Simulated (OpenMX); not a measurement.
## Energy of ZrPbO3 along an even scaling of the cell

System: ZrPbO3 (Amm2, 5 atoms in the cell).
Method: Kohn-Sham DFT of a periodic cell, LDA, OpenMX 2013 LDA set, no spin polarisation (OpenMX 3.8.5).

The 7 runs differ only in the geometry, by an even scaling of the cell at fixed fractional positions. The structure derives from an entry of the Crystallography Open Database.

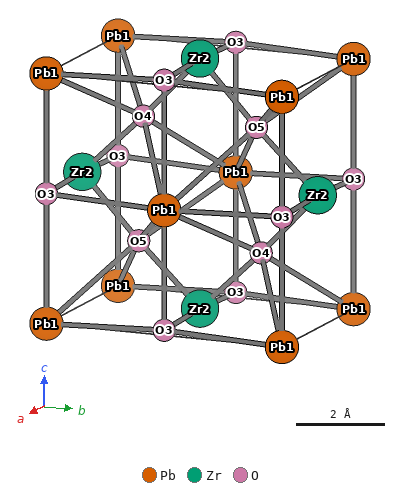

Figure 1. The structure of run 4 (ball-and-stick view of the cell 2 times as large as that of the calculation, set on its symmetry axes, seen slightly off an axis; atoms are numbered from 1 in the order of the input). An atom can appear more than once, as a periodic image.

## Input of run 4
```
System.CurrrentDirectory             ./
System.Name                          ZrPbO3
DATA.PATH                            ./DFT_DATA13
level.of.stdout                      1
level.of.fileout                     0
Species.Number                       3
<Definition.of.Atomic.Species
  Pb  Pb8.0-s3p2d2f1         Pb_CA13
  Zr  Zr7.0-s3p2d2           Zr_CA13
  O   O6.0-s2p2d1            O_CA13
Definition.of.Atomic.Species>

Atoms.Number                         5
Atoms.SpeciesAndCoordinates.Unit     FRAC
<Atoms.SpeciesAndCoordinates
    1  Pb    0.0000000000    0.0000000000    0.0000000000   7.000  7.000
    2  Zr    0.5000000000    0.5310000000    0.5310000000   6.000  6.000
    3  O     0.0000000000    0.5200000000    0.5200000000   3.000  3.000
    4  O     0.5000000000    0.0380000000    0.5180000000   3.000  3.000
    5  O     0.5000000000    0.5180000000    0.0380000000   3.000  3.000
Atoms.SpeciesAndCoordinates>

Atoms.UnitVectors.Unit               Ang
<Atoms.UnitVectors
     4.1340000000    0.0000000000    0.0000000000
     0.0000000000    2.9450000000    2.9485000000
     0.0000000000   -2.9450000000    2.9485000000
Atoms.UnitVectors>

scf.XcType                           LDA
scf.SpinPolarization                 off
scf.ElectronicTemperature            580.226
scf.energycutoff                     500.0
scf.maxIter                          100
scf.EigenvalueSolver                 band
scf.Kgrid                            7 7 7
scf.Mixing.Type                      rmm-diisk
scf.Init.Mixing.Weight               0.05
scf.Min.Mixing.Weight                0.001
scf.Max.Mixing.Weight                0.3
scf.Mixing.History                   25
scf.Mixing.StartPulay                8
scf.criterion                        1.0e-8
scf.stress.tensor                    on
MD.Type                              nomd
Band.dispersion                      on
Band.Nkpath                          12
<Band.kpath
   15   0.000000  0.000000  0.000000    0.000000  0.499407 -0.499407  G X
   10   0.000000  0.499407 -0.499407    0.000000  0.000000 -0.500000  X S
   10   0.000000  0.000000 -0.500000   -0.500000  0.000000 -0.500000  S R
   10  -0.500000  0.000000 -0.500000   -0.500000  0.499407 -0.499407  R A
   15  -0.500000  0.499407 -0.499407   -0.500000  0.000000  0.000000  A Z
   10  -0.500000  0.000000  0.000000    0.000000  0.000000  0.000000  Z G
   15   0.000000  0.000000  0.000000    0.000000 -0.500000 -0.500000  G Y
    4   0.000000 -0.500000 -0.500000    0.000000 -0.499407 -0.500593  Y X1
   10   0.000000 -0.499407 -0.500593   -0.500000 -0.499407 -0.500593  X1 A1
    4  -0.500000 -0.499407 -0.500593   -0.500000 -0.500000 -0.500000  A1 T
   10  -0.500000 -0.500000 -0.500000    0.000000 -0.500000 -0.500000  T Y
   15  -0.500000  0.000000  0.000000   -0.500000 -0.500000 -0.500000  Z T
Band.kpath>
```

Command:
```bash
openmx ZrPbO3.dat -nt 1 > ZrPbO3.std
```

Run 2 has the same physical settings and fractional positions; its lattice vectors (Å) are:
```
   4.078128    0.000000    0.000000
   0.000000    2.905198    2.908651
   0.000000   -2.905198    2.908651
```

## Results, with one run withheld

```csv
run,volume per atom (Å³),"free energy per atom, from the lowest run given (meV)",gap on the mesh (eV)
1,13.497,15.90,2.63
2,13.784,?,?
3,14.072,0.00,2.47
4,14.359,2.28,2.39
5,14.646,10.51,2.32
6,14.933,24.05,2.26
7,15.220,42.34,2.19
```

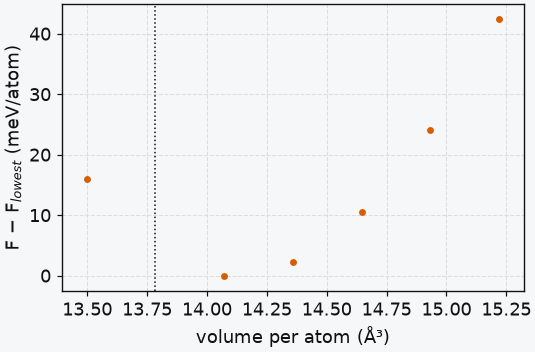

Figure 2. Free energy per atom of the runs given; the dotted line marks run 2.

Estimate the energy of run 2 from the others.

A cubic polynomial in V^(−2/3) (the Birch–Murnaghan form), fitted to the 6 runs given, misses them by at most 0.02 meV per atom. With x = V^(−2/3) − 0.16867 Å⁻², it reads F = 3.9423 − 3097.6 x + 5.9699e+05 x² + 4.4788e+05 x³ (meV per atom). At run 2 it gives 4.29 meV per atom, and the run itself gives 4.30. The fit has its minimum at 14.110 Å³ per atom, where V d²F/dV² gives 178 GPa. Cell shape and fractional positions are held, so this is the stiffness under even scaling; the relaxed bulk modulus wasn't computed. The gap on the mesh goes, without turning, from 2.63 eV in run 1 to 2.19 eV in run 7; run 2 has 2.55 eV. These are gaps of this functional on this mesh, which can miss the band edges; they aren't the measured gap.

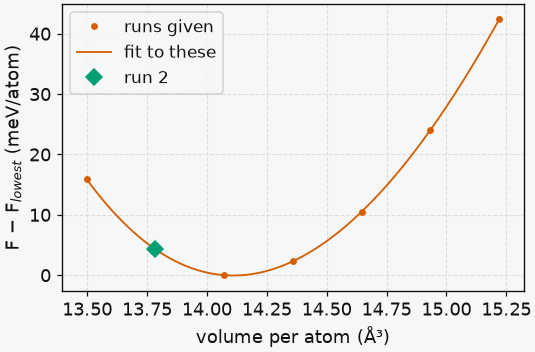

Figure 3. The fit and the withheld run.

## Some lines of the output (run 2)
```
[...]
  Cell_Volume =    465.108888877373 (Bohr^3)
        Total energy (Hartree) at MD = 1
   kloop=0
   kloop=1
   kloop=171
```

Notes: Points of doubt noted for this run: few d functions beyond semicore. Spin–orbit coupling is left out, which matters for Pb. With a small basis of atomic orbitals these values can differ much from converged plane-wave results.

Wall time of the runs with 5 atoms in the input: LDA single point (6 runs), 4.5 to 5.1 min each; LDA band structure, 5.2 min. They ran on one thread of Arm Neoverse V1. The times give a sense of scale, and aren't a controlled comparison. The hosts were shared with other jobs.
